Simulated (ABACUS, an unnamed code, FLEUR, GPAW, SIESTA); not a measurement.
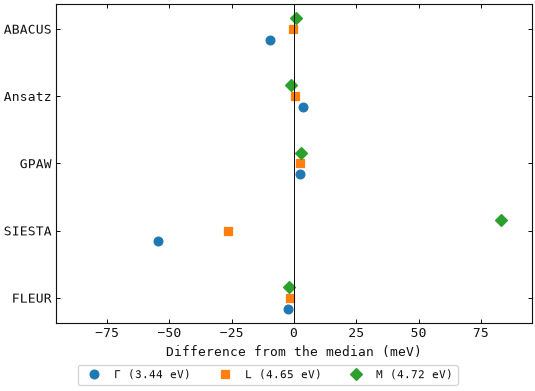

Lowest conduction level at each named k point, counted from the valence-band top at Γ, for wurtzite MgS, space group P6_3mc, 4 atoms in the cell; a = 4.035 Å, c = 6.432 Å (hexagonal axes). Five programs ran PBE (no spin polarisation, no spin-orbit coupling) on the same cell and 8×8×4 k mesh. The plot shows each result less the median of the plane-wave and all-electron runs, which the legend gives.

> What spread should one expect between these programs?

The plane-wave and all-electron programs (unnamed code, ABACUS, GPAW and FLEUR) agree within 14 meV at these points. SIESTA departs by up to +83 meV (at M).

| program | kind | valence electrons | Γ (eV) | L (eV) | M (eV) |
| --- | --- | --- | --- | --- | --- |
| FLEUR | all-electron | – | 3.436 | 4.645 | 4.721 |
| SIESTA | local basis | 32 | 3.384 | 4.620 | 4.806 |
| GPAW | plane waves | 32 | 3.441 | 4.649 | 4.726 |
| unnamed code | plane waves | 32 | 3.442 | 4.647 | 4.722 |
| ABACUS | plane waves | 32 | 3.429 | 4.646 | 4.724 |

Settings. all-electron, Fermi-Dirac smearing of 0.05 eV (FLEUR MaX-R8.1 (later development tree)). PseudoDojo 0.4 standard (PBE files), Fermi-Dirac smearing of 0.05 eV (SIESTA 5.4.2). GPAW PAW data sets (gpaw-data 1.2.1), 800 eV cutoff, Fermi-Dirac smearing of 0.05 eV (GPAW 26.7.0). Unnamed-code PAW, 420 eV cutoff, Fermi-Dirac smearing of 0.05 eV (unnamed code). PseudoDojo NC SR 0.4.1 PBE standard, 1143 eV cutoff, Fermi-Dirac smearing of 0.05 eV (ABACUS 3.10.1).

LDA, GGA and most meta-GGA functionals understate gaps. The usual form of MgS is rocksalt. SIESTA: the basis of atomic orbitals isn't converged, which shifts gaps and empty levels.

Wall times with 4 atoms in the input: PBE single point in the unnamed code, 2.5 s on 2 threads, on Arm Neoverse V1 or Intel Xeon Platinum 8488C (Sapphire Rapids). The times give a sense of scale. The hosts were shared with other jobs. The unnamed code was a development build.
